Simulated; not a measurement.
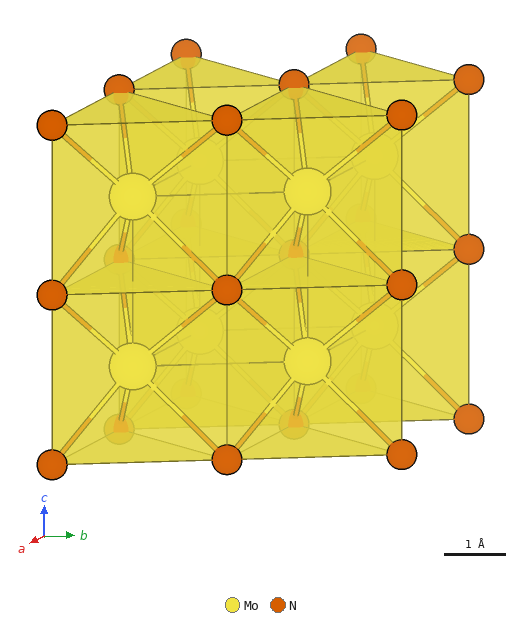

*The starting structure (polyhedral view of the cell of the calculation, seen slightly off an axis; polyhedra are completed across the faces of the cell).*

## Geometry relaxation of MoN

System: MoN (P-6m2, 2 atoms in the cell).
Method: DFT PBE, scalar-relativistic, plane waves, PAW, no spin polarisation.

The structure was made by swapping elements on the sites of another compound; it need not be a known phase. It belongs to a series of runs on one base structure; here: P -> N on all its sites, cell and atoms relaxed.

**The input**
```yaml
crystal:
  lattice:
    - [2.9372617587, 0.0, 0.0]
    - [-1.4686308794, 2.5437433006, 0.0]
    - [0.0, 0.0, 2.8957396665]
  atoms:
    - { symbol: Mo, position: [0.0, 0.0, 0.0] }
    - { symbol: "N", position: [0.3333333333, 0.6666666667, 0.5] }
basis:
  ecutwfc: 420
kpoints:
  mp_grid: { grid: [6, 6, 8] }
hamiltonian:
  xc: pbe
scf:
  occupations: { method: gaussian, width: 0.1 }
output:
  forces: true
  stress: true
  eigenvalues: true
relax:
  adjacent_minimum: "off"
  f_tol: 0.05
  max_steps: 60
  cell: { stress_tol: 0.5 }
```

Hardware: 1 thread of Intel Xeon @ 2.50GHz (Skylake/Cascade Lake), 12 GiB of memory available, shared host.

Command:
```bash
dft run input.yaml --threads 1 --pin off --max-ram 2560MiB --backend cpu --events-out ev --progress --plain --runs-dir out
```

**What the program printed**
```
Engine: dft, x86_64-unknown-linux-gnu
Pseudopotentials: kind: paw
Pseudopotential: Mo, paw, valence charge 14, recommended cutoff 420 eV (normal), Mo.paw
Pseudopotential: N, paw, valence charge 5, recommended cutoff 420 eV (normal), N.paw
Functional definition: PBE
  parameter kappa = 0.804
  parameter beta = 0.06672455060314922
  exchange = pbe_x(kappa = kappa, mu = beta*pi^2/3)
  correlation = pbe_c(beta = beta)
Crystal: 2 atoms, lattice volume = 21.636 Å³
Basis set: ecut = 420 eV, 405 PW (Γ), exchange–correlation on 40×40×40 points (8 copies of the dense FFT grid, shifted against one another)
Bands: 14, of which v1, the nominal top of the filled ones, is band 10 counted from 1 (9 counted from 0)
Symmetry: 12 space group operations
Space group: P-6m2 (ITA 187), of the structure as read, at distance tolerance 2.8e-5 Å
k-points: 35 of 288 (time reversal used)
Non-local potential: Mo, projectors of the file, l = 0: 3, l = 1: 2, l = 2: 2, l = 3: 1
Non-local potential: N, projectors of the file, l = 0: 2, l = 1: 2, l = 2: 1
PAW form: soft (Blöchl's): semilocal exchange-correlation on the pseudo side does not see the compensation charge
PAW one-centre angular grid: Mo, 590 points (default); XC on 64 Gauss nodes
PAW one-centre angular grid: N, 110 points (default); XC on 64 Gauss nodes
Initial density: superposition of atomic densities (neutral atoms: chi_scale 0, normalization atom), corrected by the library's trained network
Initial wavefunctions: pseudopotential atomic-orbital guess
Functional: x = pbe(κ = 0.804, μ = 0.2195149727645171), c = pbe(β = 0.06672455060314922)
SCF iter   1: F=—  HF=-5340.540805 eV  |F-HF|=—  |Δ(HF+E_count)|=         —  Δρ=1.35e-2  dr2=3.90e-2  ethr=1.77e-3  ⟨swp⟩=5.0  Hψ=2474  notcnv=0
preconditioner: auto → none  [metal: Δε(μ)=0.032 eV  Ē_g=10.028 eV  σ=0.100 eV  W_gap=0.18  n_scr=8 (ndim 8)  ℏωp=26.5 eV  f_vac=0.000  D(μ)=1.57/eV (n_scr^D=20)  sad-step TF]
SCF iter   2: F=—  HF=-5340.538575 eV  |F-HF|=—  |Δ(HF+E_count)|=   2.23e-3  Δρ=8.89e-3  dr2=1.93e-2  ethr=2.05e-4  ⟨swp⟩=1.0  Hψ=770  notcnv=0
SCF iter   3: F=—  HF=-5340.535837 eV  |F-HF|=—  |Δ(HF+E_count)|=   2.74e-3  Δρ=1.16e-3  dr2=2.02e-4  ethr=1.02e-4  ⟨swp⟩=2.3  Hψ=601  notcnv=0
SCF iter   4: F=—  HF=-5340.535806 eV  |F-HF|=—  |Δ(HF+E_count)|=   3.13e-5  Δρ=3.87e-4  dr2=2.53e-5  ethr=1.06e-6  ⟨swp⟩=2.6  Hψ=787  notcnv=0
SCF iter   5: F=—  HF=-5340.535806 eV  |F-HF|=—  |Δ(HF+E_count)|=   7.65e-7  Δρ=3.79e-5  dr2=1.02e-7  ethr=1.33e-7  ⟨swp⟩=2.6  Hψ=806  notcnv=0
SCF iter   6: F=-5340.535806 eV  HF=-5340.535806 eV  |F-HF|=1.75e-9  |Δ(HF+E_count)|=   7.55e-8  Δρ=7.21e-6  dr2=6.67e-9  ethr=5.26e-10  ⟨swp⟩=6.0  Hψ=2233  notcnv=0
SCF 1 converged in 6 iterations: F = -5340.535806 eV  dr2 = 6.67e-9
  greatest PAW one-centre occupation: 0.998 electrons in one spin orbital (limit 2), on the Mo atom at site 0 (counted from 0), in its partial waves of l = 0
relax step   1: F+E_penalty+E_count = -5340.53580649 eV  Δ(F+E_penalty+E_count) = +0.000e0 eV  max|allowed force component| = 9.252e-17 eV/Å  Δτ_max = 0.0000 Å  P = -18.092 GPa  Ω = 21.636 Å³  (6 SCF iters, dr2 threshold 1.00e-7 eV, accepted)
Crystal: 2 atoms, lattice volume = 19.852 Å³
Initial density: handed on by an earlier stage of this run
Initial wavefunctions: those handed on with the density
iter 1 solved again at ethr=3.55e-4 eV; its pass at ethr=3.10e-3 eV (dr2=6.74e-2 eV) is discarded
SCF iter   1: F=—  HF=-5340.610419 eV  |F-HF|=—  |Δ(HF+E_count)|=         —  Δρ=1.82e-2  dr2=6.78e-2  ethr=3.55e-4  ⟨swp⟩=1.0  Hψ=3205  notcnv=0
preconditioner: auto → none  [insulator: Δε(μ)=0.158 eV  Ē_g=10.970 eV  σ=0.100 eV  W_gap=0.55  n_scr=8 (ndim 8)  ℏωp=27.6 eV  f_vac=0.000  D(μ)=1.02/eV (n_scr^D=8)  ε∞_Penn≈7.3]
SCF iter   2: F=—  HF=-5340.598421 eV  |F-HF|=—  |Δ(HF+E_count)|=   1.20e-2  Δρ=7.08e-3  dr2=1.16e-2  ethr=3.55e-4  ⟨swp⟩=1.9  Hψ=555  notcnv=0
SCF iter   3: F=—  HF=-5340.596397 eV  |F-HF|=—  |Δ(HF+E_count)|=   2.02e-3  Δρ=1.26e-3  dr2=2.58e-4  ethr=6.12e-5  ⟨swp⟩=1.5  Hψ=526  notcnv=0
SCF iter   4: F=—  HF=-5340.596376 eV  |F-HF|=—  |Δ(HF+E_count)|=   2.16e-5  Δρ=2.44e-4  dr2=4.60e-6  ethr=1.36e-6  ⟨swp⟩=2.0  Hψ=611  notcnv=0
SCF iter   5: F=—  HF=-5340.596391 eV  |F-HF|=—  |Δ(HF+E_count)|=   1.52e-5  Δρ=1.77e-5  dr2=2.30e-8  ethr=2.42e-8  ⟨swp⟩=2.3  Hψ=749  notcnv=0
SCF iter   6: F=-5340.596391 eV  HF=-5340.596391 eV  |F-HF|=3.43e-10  |Δ(HF+E_count)|=   2.34e-8  Δρ=3.11e-6  dr2=1.02e-9  ethr=1.21e-10  ⟨swp⟩=2.2  Hψ=1804  notcnv=0
SCF 2 converged in 6 iterations: F = -5340.596391 eV  dr2 = 1.02e-9
relax step   2: F+E_penalty+E_count = -5340.59639077 eV  Δ(F+E_penalty+E_count) = -6.058e-2 eV  max|allowed force component| = 3.701e-17 eV/Å  Δτ_max = 0.0000 Å  P = +9.125 GPa  Ω = 19.852 Å³  energy of the carried Pulay correction = +4.949e-3 eV  (6 SCF iters, dr2 threshold 2.00e-7 eV, accepted)
Crystal: 2 atoms, lattice volume = 20.445 Å³
iter 1 solved again at ethr=5.62e-5 eV; its pass at ethr=3.10e-3 eV (dr2=1.07e-2 eV) is discarded
SCF iter   1: F=—  HF=-5340.615426 eV  |F-HF|=—  |Δ(HF+E_count)|=         —  Δρ=7.40e-3  dr2=1.12e-2  ethr=5.62e-5  ⟨swp⟩=1.0  Hψ=3114  notcnv=0
preconditioner: auto → none  [metal: Δε(μ)=0.025 eV  Ē_g=10.621 eV  σ=0.100 eV  W_gap=0.14  n_scr=8 (ndim 8)  ℏωp=27.2 eV  f_vac=0.000  D(μ)=1.37/eV (n_scr^D=20)]
SCF iter   2: F=—  HF=-5340.613300 eV  |F-HF|=—  |Δ(HF+E_count)|=   2.13e-3  Δρ=2.75e-3  dr2=1.70e-3  ethr=5.62e-5  ⟨swp⟩=1.2  Hψ=496  notcnv=0
SCF iter   3: F=—  HF=-5340.613017 eV  |F-HF|=—  |Δ(HF+E_count)|=   2.84e-4  Δρ=7.23e-4  dr2=9.93e-5  ethr=8.95e-6  ⟨swp⟩=1.1  Hψ=493  notcnv=0
SCF iter   4: F=—  HF=-5340.613020 eV  |F-HF|=—  |Δ(HF+E_count)|=   2.82e-6  Δρ=1.11e-4  dr2=1.03e-6  ethr=5.22e-7  ⟨swp⟩=1.5  Hψ=538  notcnv=0
iter 5 did not close the SCF: its close was put off for the readings that it lacked (scf_convergence_deferred on its scf_iter line)
SCF iter   5: F=-5340.613020 eV  HF=-5340.613020 eV  |F-HF|=1.10e-9  |Δ(HF+E_count)|=   1.16e-9  Δρ=9.14e-6  dr2=1.01e-8  ethr=5.40e-9  ⟨swp⟩=2.1  Hψ=701  notcnv=0
SCF iter   6: F=-5340.613020 eV  HF=-5340.613020 eV  |F-HF|=2.89e-10  |Δ(HF+E_count)|=   3.07e-9  Δρ=2.68e-6  dr2=5.24e-10  ethr=5.33e-11  ⟨swp⟩=1.9  Hψ=1549  notcnv=0
SCF 3 converged in 6 iterations: F = -5340.613020 eV  dr2 = 5.24e-10
relax step   3: F+E_penalty+E_count = -5340.61301953 eV  Δ(F+E_penalty+E_count) = -1.663e-2 eV  max|allowed force component| = 1.850e-17 eV/Å  Δτ_max = 0.0000 Å  P = -0.962 GPa  Ω = 20.445 Å³  energy of the carried Pulay correction = +3.248e-3 eV  (6 SCF iters, dr2 threshold 2.00e-7 eV, accepted)
Crystal: 2 atoms, lattice volume = 20.389 Å³
iter 1 solved again at ethr=4.62e-7 eV; its pass at ethr=3.10e-3 eV (dr2=8.77e-5 eV) is discarded
SCF iter   1: F=—  HF=-5340.613375 eV  |F-HF|=—  |Δ(HF+E_count)|=         —  Δρ=6.56e-4  dr2=9.05e-5  ethr=4.62e-7  ⟨swp⟩=2.0  Hψ=2900  notcnv=0
preconditioner: auto → none  [metal: Δε(μ)=0.006 eV  Ē_g=10.666 eV  σ=0.100 eV  W_gap=0.03  n_scr=8 (ndim 8)  ℏωp=27.3 eV  f_vac=0.000  D(μ)=1.27/eV (n_scr^D=20)]
SCF iter   2: F=—  HF=-5340.613374 eV  |F-HF|=—  |Δ(HF+E_count)|=   1.13e-6  Δρ=2.42e-4  dr2=1.41e-5  ethr=4.62e-7  ⟨swp⟩=1.3  Hψ=504  notcnv=0
SCF iter   3: F=—  HF=-5340.613371 eV  |F-HF|=—  |Δ(HF+E_count)|=   2.69e-6  Δρ=6.48e-5  dr2=8.28e-7  ethr=7.41e-8  ⟨swp⟩=1.3  Hψ=499  notcnv=0
iter 4 did not close the SCF: its close was put off for the readings that it lacked (scf_convergence_deferred on its scf_iter line)
SCF iter   4: F=-5340.613371 eV  HF=-5340.613371 eV  |F-HF|=3.47e-9  |Δ(HF+E_count)|=   1.62e-7  Δρ=1.11e-5  dr2=1.25e-8  ethr=4.36e-9  ⟨swp⟩=2.3  Hψ=632  notcnv=0
iter 5 did not close the SCF: its close was put off for the readings that it lacked (scf_convergence_deferred on its scf_iter line)
SCF iter   5: F=-5340.613371 eV  HF=-5340.613371 eV  |F-HF|=2.32e-10  |Δ(HF+E_count)|=   1.48e-9  Δρ=1.72e-6  dr2=4.19e-10  ethr=6.58e-11  ⟨swp⟩=2.1  Hψ=752  notcnv=0
SCF iter   6: F=-5340.613371 eV  HF=-5340.613371 eV  |F-HF|=1.82e-12  |Δ(HF+E_count)|=  5.46e-12  Δρ=3.75e-7  dr2=1.28e-11  ethr=2.21e-12  ⟨swp⟩=1.0  Hψ=1443  notcnv=0
SCF 4 converged in 6 iterations: F = -5340.613371 eV  dr2 = 1.28e-11
relax step   4: F+E_penalty+E_count = -5340.61337072 eV  Δ(F+E_penalty+E_count) = -3.512e-4 eV  max|allowed force component| = 1.480e-16 eV/Å  Δτ_max = 0.0000 Å  P = -0.055 GPa  Ω = 20.389 Å³  energy of the carried Pulay correction = +3.405e-3 eV  (6 SCF iters, dr2 threshold 2.00e-7 eV, accepted)
Initial wavefunctions: pseudopotential atomic-orbital guess (no wavefunctions were taken with the density)
iter 1 solved again at ethr=4.37e-8 eV; its pass at ethr=3.10e-3 eV (dr2=8.30e-6 eV) is discarded
SCF iter   1: F=—  HF=-5340.610655 eV  |F-HF|=—  |Δ(HF+E_count)|=         —  Δρ=3.01e-4  dr2=3.06e-6  ethr=4.37e-8  ⟨swp⟩=3.6  Hψ=3976  notcnv=0
preconditioner: auto → none  [metal: Δε(μ)=0.006 eV  Ē_g=10.665 eV  σ=0.100 eV  W_gap=0.04  n_scr=8 (ndim 8)  ℏωp=27.3 eV  f_vac=0.000  D(μ)=1.28/eV (n_scr^D=20)]
SCF iter   2: F=—  HF=-5340.610672 eV  |F-HF|=—  |Δ(HF+E_count)|=   1.75e-5  Δρ=1.43e-4  dr2=5.15e-7  ethr=1.61e-8  ⟨swp⟩=2.5  Hψ=650  notcnv=0
SCF iter   3: F=—  HF=-5340.610674 eV  |F-HF|=—  |Δ(HF+E_count)|=   1.36e-6  Δρ=1.49e-5  dr2=7.51e-9  ethr=2.71e-9  ⟨swp⟩=2.2  Hψ=735  notcnv=0
iter 4 did not close the SCF: its close was put off for the readings that it lacked (scf_convergence_deferred on its scf_iter line)
SCF iter   4: F=-5340.610674 eV  HF=-5340.610674 eV  |F-HF|=2.43e-10  |Δ(HF+E_count)|=   1.94e-8  Δρ=1.70e-6  dr2=4.11e-10  ethr=3.95e-11  ⟨swp⟩=2.0  Hψ=683  notcnv=0
iter 5 did not close the SCF: its close was put off for the readings that it lacked (scf_convergence_deferred on its scf_iter line)
SCF iter   5: F=-5340.610674 eV  HF=-5340.610674 eV  |F-HF|=4.55e-12  |Δ(HF+E_count)|=  1.05e-10  Δρ=3.94e-7  dr2=1.64e-11  ethr=2.16e-12  ⟨swp⟩=2.3  Hψ=792  notcnv=0
SCF iter   6: F=-5340.610674 eV  HF=-5340.610674 eV  |F-HF|=0.00e0  |Δ(HF+E_count)|=  1.82e-12  Δρ=5.66e-8  dr2=5.31e-13  ethr=1.00e-12  ⟨swp⟩=1.7  Hψ=1180  notcnv=0
SCF 5 converged in 6 iterations: F = -5340.610674 eV  dr2 = 5.31e-13
relax step   5: F+E_penalty+E_count = -5340.61067379 eV  Δ(F+E_penalty+E_count) = +2.697e-3 eV  max|allowed force component| = 1.943e-16 eV/Å  Δτ_max = 0.0000 Å  P = -0.242 GPa  Ω = 20.389 Å³  stress off target by 2.81e-1 GPa  SCF on the basis re-selected at this cell (its energy is not comparable with the rows above)  (6 SCF iters)
```

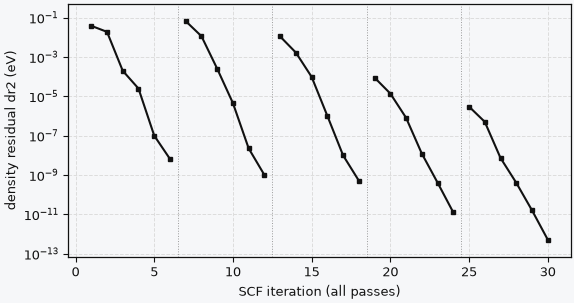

*Convergence of the self-consistent field: density residual dr2 against the SCF iteration. The dotted lines part the SCF passes of the relaxation: geometry steps, rejected trials and re-solves on a re-selected basis.*

The 5 passes take 6 iterations each, 30 in all.

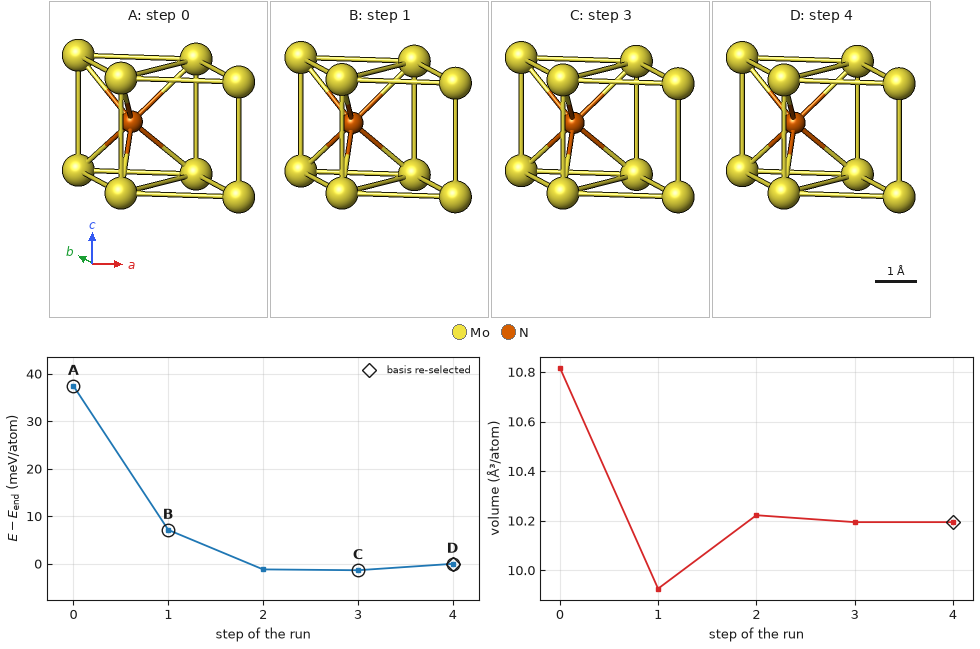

*Frames of the relaxation (ball-and-stick view of the cell of the calculation, seen slightly off an axis) above the curves, on which the letters mark them (the first geometry is step 0 here and step 1 in the log).*

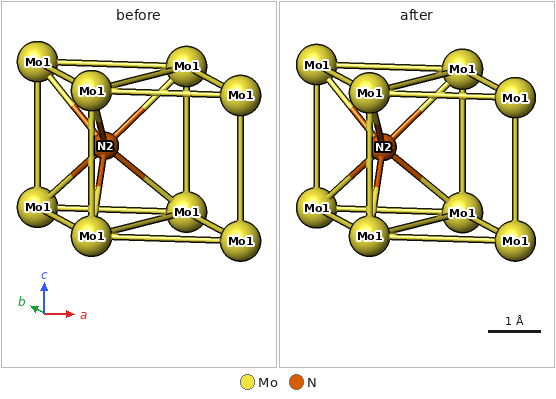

*Before (left) and after (right) the relaxation, at one scale (ball-and-stick view of the cell of the calculation, seen slightly off an axis).*

Over 3 geometry steps the energy falls by 38.8 meV per atom. All forces vanish by symmetry, so only the cell relaxes. The pressure goes from −18.09 to −0.24 GPa. The atoms keep their places relative to the cell (all moves are under 0.005 Å). Cell: a = b 2.937 → 2.874 Å (−2.2 %), c 2.896 → 2.851 Å (−1.6 %). Volume −5.8 %. Among the contacts that change: Mo1–Mo1 2.937 → 2.874 Å, Mo1–N2 2.230 → 2.187 Å. The space group stays P-6m2 (No. 187). A last SCF at the same geometry on a re-selected plane-wave basis shifts the energy by +1.3 meV per atom. (Atoms are counted from 1 in the order of the input.)

```
basis re-selected at this cell: Δ(F+E_penalty+E_count) = +2.697e-3 eV, ΔP = -0.187 GPa vs the last step (what re-selecting the basis moved, of the pressure what is left beyond the Pulay correction that the steps carried, after the strain that the cell walked since its last selection, with what the two solves' SCF thresholds leave and, on support functions, any second-order correction that the steps lacked; it is no measure of the basis error at this ecutwfc). This SCF's stress stands 2.81e-1 GPa from its target on what of the cell is left free (relax.cell.stress_tol is 5.00e-1 GPa) and its largest allowed force component is 1.94e-16 eV/Å (relax.f_tol is 5.00e-2 eV/Å): within both
SCF converged after 6 iterations
Free energy (F): -5340.610674 eV
Harris-Foulkes:  -5340.610674 eV  (|F-HF|=0.00e0)
Internal energy: -5340.604287 eV  (E = F + TS)
E sigma→0 (E₀):  -5340.607480 eV
Entropy (-TS):   -0.006387 eV (-3.193 meV/atom)
Fermi energy:    21.153113 eV
--- Per-component energies (eV) ---
  E_band       = -22.407524
  E_kinetic    = 572.860700
  E_local      = -887.981529  (includes V_loc(G=0)·N_el)
  E_nonlocal   = 187.738597
  E_hartree    = 286.747116
  E_xc         = -244.071950
  E_vxc        = -306.195934  (∫ρ·V_xc dr)
  E_paw        = -3328.047571  (= ΣΔE_a)
  E_vpaw       = -162.323695  (= ΣTr[D̂ρ^β])
  E_aug_tail   = 0.000094  (compensation charges beyond the density's cutoff)
  E_ewald      = -1927.849745
  E_smearing   = -0.006387  (= −TS)
  E_closure    = 0.000000  (closes the sum)
  Σ components = -5340.610674   (vs F -5340.610674, Δ=0.00e0)
--- Forces (eV/Å), atoms counted from 1 ---
  atom   1  Mo     0.00000000    -0.00000000     0.00000000
  atom   2  N      0.00000000    -0.00000000     0.00000000
  max |Σ_I F_I| component: 6.48e-16 eV/Å
--- Stress (GPa, compression-positive) ---
       -0.280523      -0.000000       0.000000
       -0.000000      -0.280523       0.000000
        0.000000       0.000000      -0.163631
  P = ⅓ Tr σ = -0.2416 GPa (-2.416 kbar)
--- Band table (eV; the first three rows and the last of 35) ---
  k-point 0: bands = ["-41.4141", "-15.3304", "-14.9732", "-14.9732", "2.9616", "15.5661", "15.5662", "15.5662", "17.4722", "22.0163", "22.0163", "22.8745", "22.8745", "23.9144"]
  k-point 1: bands = ["-41.4027", "-15.4558", "-14.9629", "-14.9629", "3.2349", "14.9946", "15.6910", "15.6910", "17.8980", "20.9929", "20.9929", "23.4474", "23.4474", "24.3577"]
  k-point 2: bands = ["-41.3749", "-15.7491", "-14.9382", "-14.9382", "3.9409", "13.6486", "16.0018", "16.0018", "19.1508", "19.8001", "19.8001", "23.4356", "23.4356", "25.4400"]
  k-point 34: bands = ["-41.1917", "-15.8614", "-15.5653", "-15.5014", "4.6824", "11.9503", "13.6726", "16.4572", "19.0719", "23.0044", "23.0481", "25.0447", "26.4013", "30.7484"]
--- Relaxed structure (4 steps of the walk, 4 accepted, 1 SCFs on fresh bases) ---
  F+E_penalty+E_count = -5340.61067379 eV   max|allowed force component| = 1.943e-16 eV/Å   (the final SCF, on the basis selected at the relaxed cell)
  cell:  # Å, volume = 20.3890 Å³
    - [2.873826166794816, 2.8244048505889583e-11, 0.0]
    - [-1.4369130834218682, 2.488806466490644, 0.0]
    - [0.0, 0.0, 2.8506513228057764]
  atoms:
    - { symbol: Mo, position: [0.0, -3.700743415524895e-17, 0.0] }
    - { symbol: N, position: [0.3333333333333333, 0.6666666666666666, 0.5] }
```

**Trajectory as extended XYZ (Å, eV, eV/Å), 5 frames, from step=1 to step=5**
```
2
Lattice="2.9373 0.0000 0.0000 -1.4686 2.5437 0.0000 0.0000 0.0000 2.8957" Properties=species:S:1:pos:R:3:forces:R:3 step=1 energy=-5340.53581 pressure_GPa=-18.09
Mo    0.0000    0.0000    0.0000    0.0000   0.0000   0.0000
N     0.0000    1.6958    1.4479    0.0000   0.0000   0.0000
2
Lattice="2.8306 0.0000 0.0000 -1.4153 2.4514 0.0000 0.0000 0.0000 2.8610" Properties=species:S:1:pos:R:3:forces:R:3 step=2 energy=-5340.59639 pressure_GPa=9.13
Mo    0.0000    0.0000    0.0000    0.0000   0.0000   0.0000
N     0.0000    1.6342    1.4305    0.0000   0.0000   0.0000
2
Lattice="2.8776 0.0000 0.0000 -1.4388 2.4921 0.0000 0.0000 0.0000 2.8510" Properties=species:S:1:pos:R:3:forces:R:3 step=3 energy=-5340.61302 pressure_GPa=-0.96
Mo    0.0000    0.0000    0.0000    0.0000   0.0000   0.0000
N     0.0000    1.6614    1.4255    0.0000   0.0000   0.0000
2
Lattice="2.8738 0.0000 0.0000 -1.4369 2.4888 0.0000 0.0000 0.0000 2.8507" Properties=species:S:1:pos:R:3:forces:R:3 step=4 energy=-5340.61337 pressure_GPa=-0.05
Mo    0.0000    0.0000    0.0000    0.0000   0.0000   0.0000
N     0.0000    1.6592    1.4253    0.0000   0.0000   0.0000
2
Lattice="2.8738 0.0000 0.0000 -1.4369 2.4888 0.0000 0.0000 0.0000 2.8507" Properties=species:S:1:pos:R:3:forces:R:3 step=5 energy=-5340.61067 pressure_GPa=-0.24
Mo    0.0000    0.0000    0.0000    0.0000   0.0000   0.0000
N     0.0000    1.6592    1.4253    0.0000   0.0000   0.0000
```

**Key numbers**

| quantity | value |
| --- | --- |
| outcome | converged |
| space group (tolerance 0.01 Å) | P-6m2 (187) |
| electrons treated | 19 |
| free energy | −5340.6107 eV |
| Fermi energy | 21.153 eV |
| gap on the k-point mesh | none (metallic) |
| pressure | −0.24 GPa |
| final volume | 20.39 Å³ |
| largest force (length of the vector) at the end | under 0.001 eV/Å |
| final cell | a = 2.874 Å, b = 2.874 Å, c = 2.851 Å, α = 90.00°, β = 90.00°, γ = 120.00° |
| wall time | 9.2 s |
| peak memory | 0.36 GiB |

**Notes**

The cell holds an odd number of electrons but the run has no spin polarisation, so it comes out as a metal.
